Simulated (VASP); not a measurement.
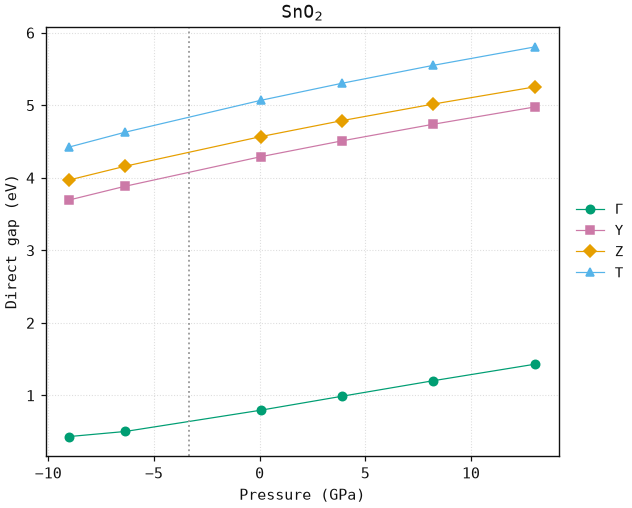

Direct gap at each named k point. In reduced coordinates of the cell that was run, Y is (0.5, 0, 0), Z is (0, 0.5, 0) and T is (0.5, 0.5, 0). One run is left out (dotted line).

System: SnO2, space group Pnnm (No. 58), 6 atoms in the cell. The cell is scaled at fixed shape and fractional positions. At 12.59 Å³/atom, a = 4.79 Å, b = 4.87 Å, c = 3.24 Å, α = 90.00°, β = 90.00°, γ = 90.00°. Level of theory: PBE, VASP PAW PBE potentials, release 64 (Sn_d, O), no spin polarisation, no spin-orbit coupling, 6×6×8 k mesh, 520 eV cutoff; code VASP 6.6.1.

| pressure | Γ (eV) | Y (eV) | Z (eV) | T (eV) | volume (Å³/atom) |
| --- | --- | --- | --- | --- | --- |
| −9.0 GPa | 0.43 | 3.69 | 3.97 | 4.42 | 13.34 |
| −6.4 GPa | 0.50 | 3.88 | 4.16 | 4.63 | 13.09 |
| 0.0 GPa | 0.79 | 4.29 | 4.57 | 5.07 | 12.59 |
| 3.9 GPa | 0.99 | 4.51 | 4.79 | 5.30 | 12.33 |
| 8.2 GPa | 1.20 | 4.74 | 5.02 | 5.55 | 12.08 |
| 13.1 GPa | 1.43 | 4.98 | 5.25 | 5.81 | 11.83 |

> Estimate the values at −3.4 GPa.

Fits through the other points give 0.65 eV at Γ, 4.08 eV at Y, 4.35 eV at Z and 4.84 eV at T (parabolas). The run itself gives 0.63, 4.08, 4.36 and 4.84 eV, within 0.02 eV of the estimates.

> What are the pressure coefficients?

Straight lines through the points have slopes of +47 at Γ, +58 at Y, +58 at Z and +62 at T (meV per GPa). The points bend away from straight lines by up to 0.04 eV, so these are means over the range.

The smallest gap over all k points computed is 0.35, 0.47, 0.63, 0.80, 0.99, 1.20 and 1.43 eV in turn; it lies up to 0.09 eV under the lowest value plotted. LDA, GGA and most meta-GGA functionals understate gaps. The usual form of SnO2 is rutile.

Wall times with 6 atoms in the input: PBE equation of state (6 runs), 2 to 2.6 min each; PBE single point, 2.3 min. They ran on one MPI rank of AMD EPYC 9R45 (Zen 5). Launch command: `mpirun -np 1 vasp_std > vasp.out`. Each time covers all that its run computed. The hosts were shared, so the times are rough.
